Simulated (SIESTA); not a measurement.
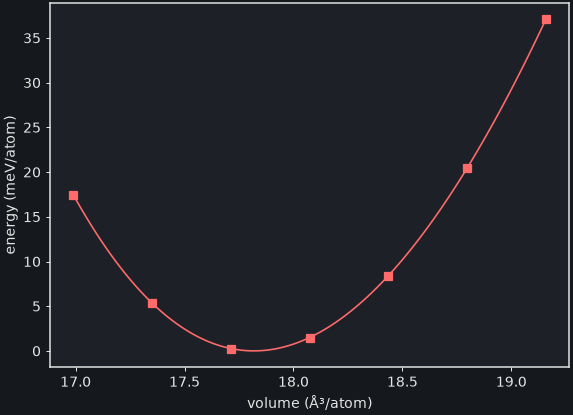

The picture above shows the energy against volume.

Method: DFT in numerical atomic orbitals with pseudopotentials, no spin polarisation; energies at scaled volumes of the given cell, shape and fractions fixed, counted from the fit's minimum, third-order Birch-Murnaghan fit (SIESTA 5.4.2). Level: PBEsol.

Question: For which of these solids was it computed?
A. ZnS, P6_3mc (No. 186)
B. TiO₂, R-3m (No. 166)
C. WC, Fm-3m (No. 225)

Answer: B, TiO₂: energy from 0.27 meV/atom to 37.08 meV/atom, V0 17.82 Å³/atom, B0 134 GPa. The others give: WC, energy from 0.03 meV/atom to 45.57 meV/atom, V0 10.53 Å³/atom, B0 366 GPa; ZnS, energy from 0.07 meV/atom to 27.09 meV/atom, V0 19.43 Å³/atom, B0 79.5 GPa.

For TiO₂, limits of the calculation: mulliken charges of long orbitals; the atomic fractions, and in a volume scan the shape, are frozen while scaling, which makes layered, chain and framework solids too stiff.

For WC, limits of the calculation: mulliken charges of long orbitals; short basis over semicore shells.

For ZnS, limits of the calculation: short basis over semicore shells; valence orbitals made in semicore potential; the atomic fractions, and in a volume scan the shape, are frozen while scaling, which makes layered, chain and framework solids too stiff.

Timing: 3 timed runs behind this (PBEsol equation of state; inputs of 2 to 8 atoms) took 3.2 to 28 min of wall time each, on one thread of various AMD EPYC and Arm Neoverse processors. The hosts were shared, so the times are rough.
